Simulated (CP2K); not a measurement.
# Ca3AsCl3: single-point calculation

The run: single-point calculation of Ca3AsCl3 (Pm-3m, 7 atoms in the cell). Method and program: DFT, PBE, Gaussian and plane waves, basis DZVP-MOLOPT-SR-GTH, GTH potentials (CP2K 2026.2).

The structure derives from a Materials Project entry. The geometry comes from this level: r2SCAN (a point of a series of volumes). It belongs to a series of runs on one base structure; here: volume +12%.

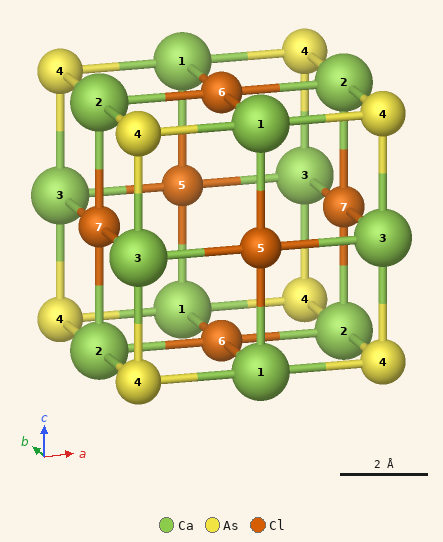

Figure 1. The input geometry (ball-and-stick view of the cell of the calculation, seen slightly off an axis; atoms are numbered from 1 in the order of the input). An atom can appear more than once, as a periodic image. Near neighbours in the periodic cell (some may lie outside the picture): Ca has 2 As at 2.98 Å and 4 Cl at 2.98 Å; As has 6 Ca at 2.98 Å; Cl has 4 Ca at 2.98 Å.

Input file:
```
&GLOBAL
 PROJECT run
 RUN_TYPE ENERGY_FORCE
 PRINT_LEVEL LOW
&END GLOBAL
&FORCE_EVAL
 METHOD QS
 STRESS_TENSOR ANALYTICAL
 &DFT
  BASIS_SET_FILE_NAME BASIS_MOLOPT
  POTENTIAL_FILE_NAME GTH_POTENTIALS
  &QS
   EXTRAPOLATION USE_GUESS
  &END QS
  &MGRID
   CUTOFF 500
   REL_CUTOFF 50
  &END MGRID
  &XC
   &XC_FUNCTIONAL PBE
   &END XC_FUNCTIONAL
  &END XC
  &KPOINTS
   SCHEME MONKHORST-PACK 5 5 5
   SYMMETRY F
   FULL_GRID F
  &END KPOINTS
  &SCF
   ADDED_MOS 13
   EPS_SCF 1e-6
   MAX_SCF 80
   &DIAGONALIZATION
   &END DIAGONALIZATION
   &MIXING
    METHOD BROYDEN_MIXING
    ALPHA 0.3
   &END MIXING
   &SMEAR
    METHOD FERMI_DIRAC
    ELECTRONIC_TEMPERATURE [K] 232
   &END SMEAR
   &PRINT
    &ITERATION_INFO
    &END ITERATION_INFO
   &END PRINT
  &END SCF
 &END DFT
 &SUBSYS
  &CELL
   A 5.96571902 0.00000000 0.00000000
   B 0.00000000 5.96571902 0.00000000
   C 0.00000000 -0.00000000 5.96571902
  &END CELL
  &COORD
   SCALED
   Ca 0.50000000 -0.00000000 -0.00000000
   Ca 0.00000000 0.50000000 -0.00000000
   Ca -0.00000000 0.00000000 0.50000000
   As -0.00000000 -0.00000000 -0.00000000
   Cl 0.50000000 0.00000000 0.50000000
   Cl 0.50000000 0.50000000 0.00000000
   Cl 0.00000000 0.50000000 0.50000000
  &END COORD
  &KIND Ca
   BASIS_SET DZVP-MOLOPT-SR-GTH
   POTENTIAL GTH-PBE
  &END KIND
  &KIND As
   BASIS_SET DZVP-MOLOPT-SR-GTH
   POTENTIAL GTH-PBE
  &END KIND
  &KIND Cl
   BASIS_SET DZVP-MOLOPT-SR-GTH
   POTENTIAL GTH-PBE
  &END KIND
 &END SUBSYS
 &PRINT
  &STRESS_TENSOR
  &END STRESS_TENSOR
  &FORCES
  &END FORCES
 &END PRINT
&END FORCE_EVAL
```

Launched with:
```bash
cp2k.psmp -i run.inp
```

What the program printed:
```
nvu14g

 CP2K| version string:                                       CP2K version 2026.2
 CP2K|            -lib tblite libvori libbqb
 CP2K| Input file name                                                   run.inp

 GLOBAL| Force Environment number                                              1
 GLOBAL| Cholesky decomposition library                                ScaLAPACK
 GLOBAL| Direct generalized diagonalization requested                          F
 GLOBAL| Matrix multiplication library                                 ScaLAPACK

 GENERATE|  Preliminary Number of Bonds generated:                             0
 GENERATE|  Achieved consistency in connectivity generation.

 *******************************************************************************
 *******************************************************************************
 **                                                                           **
 **     #####                         ##              ##                      **
 **    ##   ##            ##          ##              ##                      **
 **   ##     ##                       ##            ######                    **
 **   ##     ##  ##   ##  ##   #####  ##  ##   ####   ##    #####    #####    **
 **   ##     ##  ##   ##  ##  ##      ## ##   ##      ##   ##   ##  ##   ##   **
 **   ##  ## ##  ##   ##  ##  ##      ####     ###    ##   ######   ######    **
 **    ##  ###   ##   ##  ##  ##      ## ##      ##   ##   ##       ##        **
 **     #######   #####   ##   #####  ##  ##  ####    ##    #####   ##        **
 **           ##                                                    ##        **
 **                                                                           **
 **                                                ... make the atoms dance   **
 **                                                                           **
 **                      J. Chem. Phys. 152, 194103 (2020)                    **
 **                                                                           **
 *******************************************************************************

 TOTAL NUMBERS AND MAXIMUM NUMBERS

  Total number of            - Atomic kinds:                                   3
                             - Atoms:                                          7
                             - Shell sets:                                     7
                             - Shells:                                        38
                             - Primitive Cartesian functions:                 34
                             - Cartesian basis functions:                    101
                             - Spherical basis functions:                     94

  Maximum angular momentum of- Orbital basis functions:                        2
                             - Local part of the GTH pseudopotential:          2
                             - Non-local part of the GTH pseudopotential:      4

 SCF PARAMETERS         Density guess:                                    ATOMIC
                        --------------------------------------------------------
                        max_scf:                                              80
                        max_scf_history:                                       0
                        max_diis:                                              4
                        --------------------------------------------------------
                        eps_scf:                                        1.00E-06
                        eps_scf_history:                                0.00E+00
                        eps_diis:                                       1.00E-01
                        eps_eigval:                                     1.00E-05
                        --------------------------------------------------------
                        level_shift [a.u.]:                             0.000000
                        added MOs                                        13    0
                        --------------------------------------------------------
                        Mixing method:                            BROYDEN_MIXING
                                                charge density mixing in g-space
                        --------------------------------------------------------
                        Smear method:                                FERMI_DIRAC
                        Electronic temperature [K]:                        232.0
                        Electronic temperature [a.u.]:                  7.35E-04
                        Accuracy threshold:                             1.00E-10
                        --------------------------------------------------------
                        No outer SCF

 Extrapolation method: initial_guess

 Number of electrons:                                                         56
 Number of occupied orbitals:                                                 28
 Number of molecular orbitals:                                                41

 Number of orbital functions:                                                 94
 Number of independent orbital functions:                                     94

 SCF WAVEFUNCTION OPTIMIZATION

  ------------------------------------------------------------------------------
     1 NoMix/Diag. 0.30E+00    0.8     1.92467519      -161.9874692943 -1.62E+02
     2 Broy./Diag. 0.30E+00    0.9     0.10990014      -160.5776745500  1.41E+00
     3 Broy./Diag. 0.30E+00    0.9     0.10940472      -161.4347139550 -8.57E-01
     4 Broy./Diag. 0.30E+00    0.9     0.01558972      -161.8772260845 -4.43E-01
     5 Broy./Diag. 0.30E+00    1.0     0.00455231      -161.9273287478 -5.01E-02
     6 Broy./Diag. 0.30E+00    0.9     0.00159261      -161.9075063496  1.98E-02
     7 Broy./Diag. 0.30E+00    0.9     0.00009137      -161.8948866488  1.26E-02
     8 Broy./Diag. 0.30E+00    0.9     0.00014209      -161.8945888415  2.98E-04
     9 Broy./Diag. 0.30E+00    0.9     0.00001790      -161.8951428706 -5.54E-04
    10 Broy./Diag. 0.30E+00    0.9     0.00001512      -161.8956298320 -4.87E-04
    11 Broy./Diag. 0.30E+00    0.9     0.00000925      -161.8957756757 -1.46E-04
    12 Broy./Diag. 0.30E+00    0.9     0.00000441      -161.8958110777 -3.54E-05
    13 Broy./Diag. 0.30E+00    0.9     0.00000250      -161.8957989409  1.21E-05
    14 Broy./Diag. 0.30E+00    0.9     0.00000108      -161.8957706303  2.83E-05
    15 Broy./Diag. 0.30E+00    0.9     0.00000041      -161.8957554303  1.52E-05

  *** SCF run converged in    15 steps ***

  Electronic density on regular grids:        -55.9999999999        0.0000000001
  Core density on regular grids:               55.9999999957       -0.0000000043
  Total charge density on r-space grids:       -0.0000000042
  Total charge density g-space grids:          -0.0000000042

  Overlap energy of the core charge distribution:               0.00000000000000
  Self energy of the core charge distribution:               -331.69954666882512
  Core Hamiltonian energy:                                     77.03147263631976
  Hartree energy:                                             118.62765298161446
  Exchange-correlation energy:                                -25.85533437938399
  Electronic entropic energy:                                  -0.00000000000000
  Fermi energy:                                                 0.16952239545126

  Total energy:                                              -161.89575543027490
  Total energy (extrapolated to T->0):                       -161.89575543027490

 ENERGY| Total FORCE_EVAL ( QS ) energy [hartree]           -161.895757640826503

 FORCES| Atomic forces [hartree/bohr]
 FORCES|   Atom     x               y               z               |f|
 FORCES|      1 -4.41357202E-11 -1.19024134E-11 -1.19104772E-11   4.72386358E-11
 FORCES|      2 -1.19160902E-11 -4.41385735E-11 -1.19017920E-11   4.72425606E-11
 FORCES|      3 -1.18979015E-11 -1.19127993E-11 -4.41497019E-11   4.72511484E-11
 FORCES|      4  8.82777174E-12  8.83352487E-12  8.83250963E-12   1.52962068E-11
 FORCES|      5 -9.49646147E-12  5.81736581E-12 -9.49834340E-12   1.46370438E-11
 FORCES|      6 -9.49727535E-12 -9.49494888E-12  5.81801957E-12   1.46356293E-11
 FORCES|      7  5.81699391E-12 -9.49553251E-12 -9.49233135E-12   1.46323925E-11
 FORCES| Sum    -7.22986830E-11 -7.22933769E-11 -7.23021167E-11
 FORCES| Total atomic force                                       1.25223911E-10

 STRESS| Analytical stress tensor [bar]
 STRESS|                        x                   y                   z
 STRESS|      x       -2.49461921046E+04  -7.18097993735E-06  -7.18151593589E-06
 STRESS|      y       -7.18097993735E-06  -2.49461865535E+04  -7.18105682872E-06
 STRESS|      z       -7.18151593589E-06  -7.18105682872E-06  -2.49461980587E+04
 STRESS| 1/3 Trace                                            -2.49461922390E+04
 STRESS| Determinant                                          -1.55243274379E+13

 STRESS| Eigenvectors and eigenvalues of the analytical stress tensor [bar]
 STRESS|                        1                   2                   3
 STRESS| Eigenvalues  -2.49461980588E+04  -2.49461921046E+04  -2.49461865535E+04
 STRESS|      x           0.001206886284      0.999998434010     -0.001294373880
 STRESS|      y           0.000624909069      0.001293620376      0.999998968017
 STRESS|      z           0.999999076457     -0.001207693904     -0.000623346838
```

Key numbers:

- outcome: converged
- space group (tolerance 0.01 Å): Pm-3m (221)
- free energy: −4405.4080 eV
- pressure: −2.49 GPa
- largest force (length of the vector): under 0.001 eV/Å
- hardware: 2 threads of Arm Neoverse V2, 24 GiB of memory available, shared host
- wall time: 15 s (CPU time 24 s)
- peak memory: 0.5 GiB
